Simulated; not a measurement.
```yaml
crystal:
  lattice:
    - [3.34818, 0.00000, 0.00000]
    - [-1.67409, 2.89961, 0.00000]
    - [0.00000, 0.00000, 13.99485]
  atoms:
    - { symbol: Se, position: [0.33333, 0.66667, 0.63212] }
    - { symbol: Se, position: [0.66667, 0.33333, 0.13212] }
    - { symbol: Se, position: [0.33333, 0.66667, 0.86788] }
    - { symbol: Se, position: [0.66667, 0.33333, 0.36788] }
    - { symbol: Nb, position: [0.00000, 0.00000, 0.75000] }
    - { symbol: Nb, position: [0.00000, 0.00000, 0.25000] }
    - { symbol: Na, position: [0.00000, 0.00000, 0.50000] }
    - { symbol: Na, position: [0.00000, 0.00000, 0.00000] }
```

Space group P6₃/mmc; computed pressure about 20 GPa in this cell.

Method: DFT, PAW plane waves, PBE.

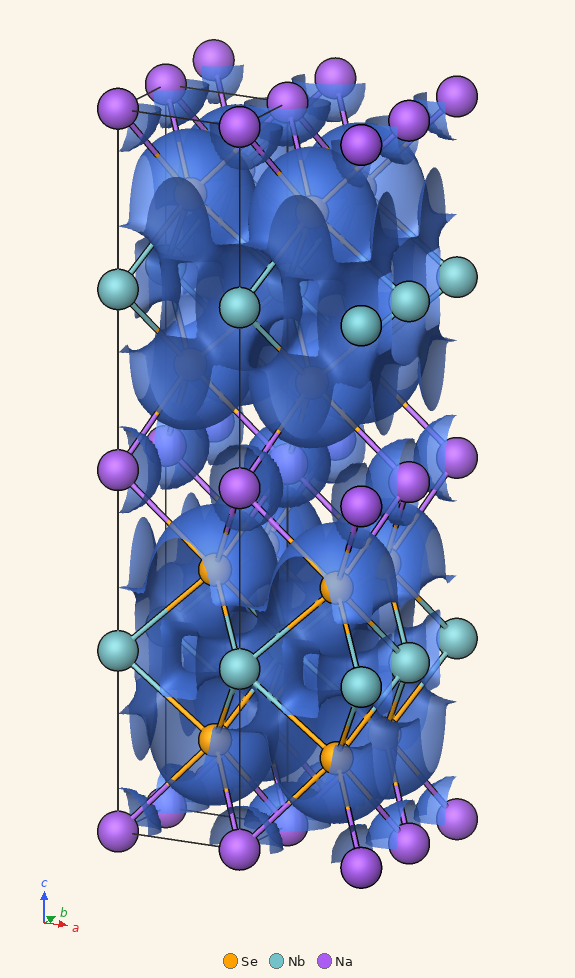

NaNbSe2. Isosurface of the valence electron density at 0.3 e/Å³ (blue), seen slightly off an axis. Sticks mark near contacts.

Question: How is the density connected at this value?

Answer: At this value the density is joined into sheets; it holds about 90 % of the electrons treated as valence (semicore included). It bridges the shortest Nb–Se (2.54 Å) contacts, where the density stays above the isovalue. It is pinched off along the shortest Na–Se (2.67 Å) contacts. On the grid the lowest density along these lines, outside the cores, is 0.49 e/Å³ (Nb–Se, 2.54 Å) and 0.14 e/Å³ (Na–Se, 2.67 Å).

Question: What Bader charges does the calculation give?

Answer: Electrons move from Nb and Na towards Se. Bader charges: Se −1.00, Nb +1.21 and Na +0.79 e.

Timing: the run behind this (8 atoms in its input) took 1.7 min of wall time on 2 threads of Arm Neoverse V1. The command was `dft run input.yaml --threads 2 --pin off --max-ram 3584MiB --backend cpu --events-out ev --progress --plain --runs-dir out`. The host was shared, and the program was a development build.
